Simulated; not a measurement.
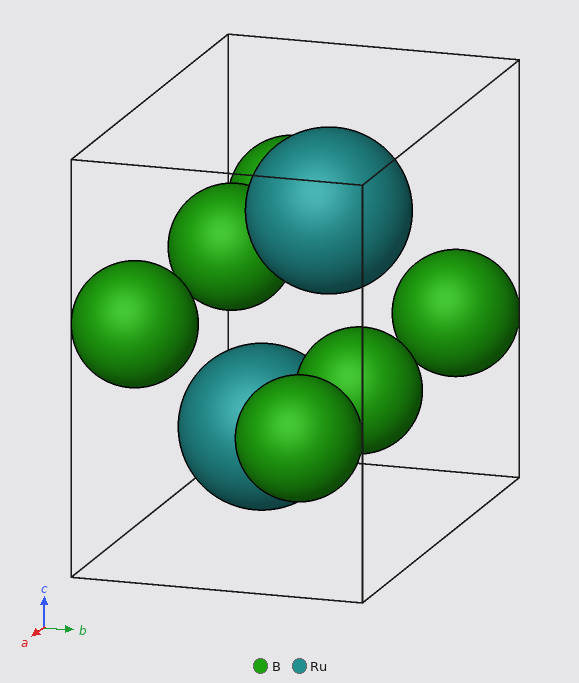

We look at a spheres-only model of the crystal slightly off an axis. The simulation cell is drawn as a box.

```yaml
crystal:
  lattice:
    - [4.65836, 0.00000, 0.00000]
    - [0.00000, 2.87324, 0.00000]
    - [0.00000, 0.00000, 4.05663]
  atoms:
    - { symbol: B, position: [0.05900, 0.25000, 0.63900] }
    - { symbol: B, position: [0.44100, 0.25000, 0.63900] }
    - { symbol: B, position: [0.55900, 0.75000, 0.36100] }
    - { symbol: B, position: [0.94100, 0.75000, 0.36100] }
    - { symbol: Ru, position: [0.25000, 0.25000, 0.15080] }
    - { symbol: Ru, position: [0.75000, 0.75000, 0.84920] }
```

All computed values are from DFT, PAW plane waves, PBE. Settings: a 420 eV plane-wave basis, a 7×10×7 grid in reciprocal space, Fermi-Dirac smearing of 0.1 eV, no spin polarisation.

What net charge does each kind of atom have (Bader)?

Answer. B -0.09 e; Ru +0.18 e. Little charge moves, as in a metallic or covalent solid.

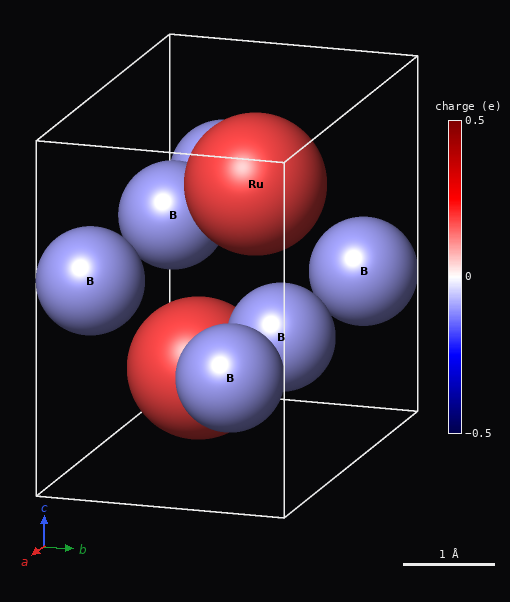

The atoms coloured by those charges.

The structure is a structure as deposited in the Crystallography Open Database, scaled to 100.9 % of the listed volume; no relaxation was done. It went into a calculation with the program.

Run time: the run behind this (6 atoms in its input) took 86 s (wall time) on one thread (processor not recorded). The program was a development build.
